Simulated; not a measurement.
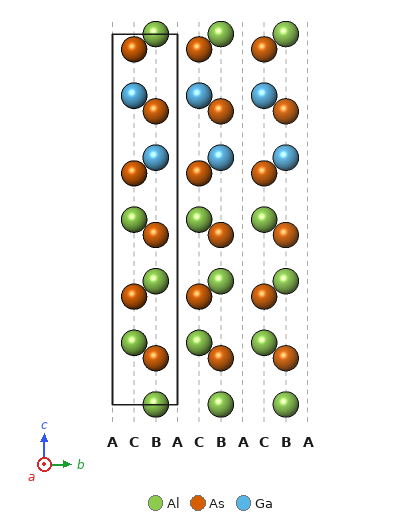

Projection along an edge of the hexagonal mesh, stacking direction c upwards. The dashed lines mark the three columns A (0, 0), B (1/3, 2/3) and C (2/3, 1/3). The sequence starts with the first layer at or above the cell's origin.

Al₂GaAs₃. Coordinates: the geometry relaxed with the program, DFT PBE, scalar-relativistic, plane waves, PAW.

Question: Give the sequence of layers in one repeat, with element and column.

Answer: Al(B) – As(B) – Al(C) – As(C) – Al(B) – As(B) – Al(C) – As(C) – Ga(B) – As(B) – Ga(C) – As(C) (twelve layers in 19.96 Å).

Question: How are the As layers alone stacked?

Answer: As layers alone: BCBCBC, the hexagonal close-packed type.

Question: Which positions between or in the As layers do the other atoms fill?

Answer: Al: four tetrahedral sites; Ga: two tetrahedral sites in each hexagonal cell.

Heights of the layers:

| layer | atoms (column) | height (Å) | to next (Å) |
| --- | --- | --- | --- |
| 1 | Al(B) | 0.01 | 2.49 |
| 2 | As(B) | 2.50 | 0.83 |
| 3 | Al(C) | 3.33 | 2.49 |
| 4 | As(C) | 5.82 | 0.83 |
| 5 | Al(B) | 6.65 | 2.49 |
| 6 | As(B) | 9.14 | 0.83 |
| 7 | Al(C) | 9.97 | 2.49 |
| 8 | As(C) | 12.46 | 0.85 |
| 9 | Ga(B) | 13.31 | 2.49 |
| 10 | As(B) | 15.80 | 0.84 |
| 11 | Ga(C) | 16.65 | 2.50 |
| 12 | As(C) | 19.14 | 0.83 |

Timing: a run of the PBE cell relaxation behind this (12 atoms in its input) needed 76 s of wall time on 4 threads of AMD EPYC 7R43 (Zen 3), with a peak memory of 1.3 GiB. The command was `dft run input.yaml --threads 4 --pin off --max-ram 12288MiB --backend cpu --events-out ev --progress --plain --runs-dir out`. The host was shared with other jobs. The program was a development build.
